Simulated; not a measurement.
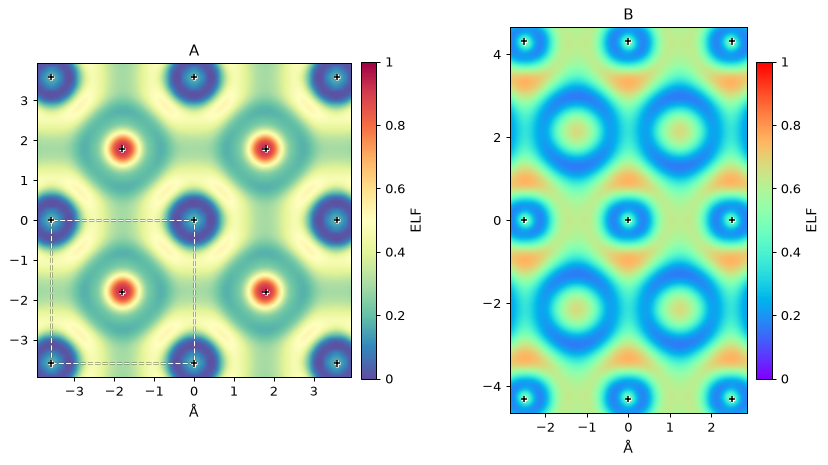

The electron localisation function of 2 systems, each on a plane through atoms (crosses mark nuclei in the plane).

Theory: DFT LDA, scalar-relativistic, plane waves, PAW.

System 1: Ta2Si, the (11̄0) plane of the conventional cell. Space group I4/mcm; a cell that goes back to a database of computed crystals (as listed there, or changed since), not necessarily the ambient phase.

```yaml
crystal:
  lattice:
    - [6.09271, 0.00000, 0.00000]
    - [0.00000, 6.09271, 0.00000]
    - [0.00000, 0.00000, 5.00950]
  atoms:
    - { symbol: Ta, position: [0.33705, 0.16295, 0.50000] }
    - { symbol: Ta, position: [0.83705, 0.66295, 0.00000] }
    - { symbol: Ta, position: [0.33705, 0.83705, 0.00000] }
    - { symbol: Ta, position: [0.83705, 0.33705, 0.50000] }
    - { symbol: Ta, position: [0.16295, 0.33705, 0.00000] }
    - { symbol: Ta, position: [0.66295, 0.83705, 0.50000] }
    - { symbol: Ta, position: [0.66295, 0.16295, 0.00000] }
    - { symbol: Ta, position: [0.16295, 0.66295, 0.50000] }
    - { symbol: Si, position: [0.00000, 0.00000, 0.25000] }
    - { symbol: Si, position: [0.50000, 0.50000, 0.75000] }
    - { symbol: Si, position: [0.00000, 0.00000, 0.75000] }
    - { symbol: Si, position: [0.50000, 0.50000, 0.25000] }
```

System 2: AlCu3, the (001) plane of the conventional cell. Space group Pm-3m; a cell that goes back to a database of computed crystals (as listed there, or changed since), not necessarily the ambient phase; computed without spin polarisation.

```cif
data_structure
_symmetry_space_group_name_H-M 'P 1'
_symmetry_Int_Tables_number 1
_cell_length_a 3.5892
_cell_length_b 3.5892
_cell_length_c 3.5892
_cell_angle_alpha 90.000
_cell_angle_beta 90.000
_cell_angle_gamma 90.000
_cell_volume 46.24
loop_
_atom_site_label
_atom_site_type_symbol
_atom_site_fract_x
_atom_site_fract_y
_atom_site_fract_z
_atom_site_occupancy
Al1 Al 0.00000 0.00000 0.00000 1
Cu1 Cu 0.50000 0.50000 0.00000 1
Cu2 Cu 0.50000 0.00000 0.50000 1
Cu3 Cu 0.00000 0.50000 0.50000 1
```

Match each panel to its system.

Panel A is system 2, AlCu3: the plane holds Al and Cu. Al–Cu (2.54 Å): the ELF is about 0.40 at the midpoint. Panel B is system 1, Ta2Si: the plane holds Si. Si–Si (2.50 Å): the ELF peaks at about 0.65 between the atoms.

Time and hardware: of two timed runs behind this (LDA cell relaxation; inputs of 4 to 6 atoms), the shorter needed 53 s of wall time and the longer 2.9 min, on 1 to 2 threads of AMD EPYC (Zen 3) or Intel Xeon Platinum 8488C (Sapphire Rapids). Launch command of the longer: `dft run input.yaml --threads 2 --pin off --max-ram 7168MiB --backend cpu --events-out ev --progress --plain --runs-dir out`. The hosts were shared, and the program was a development build.
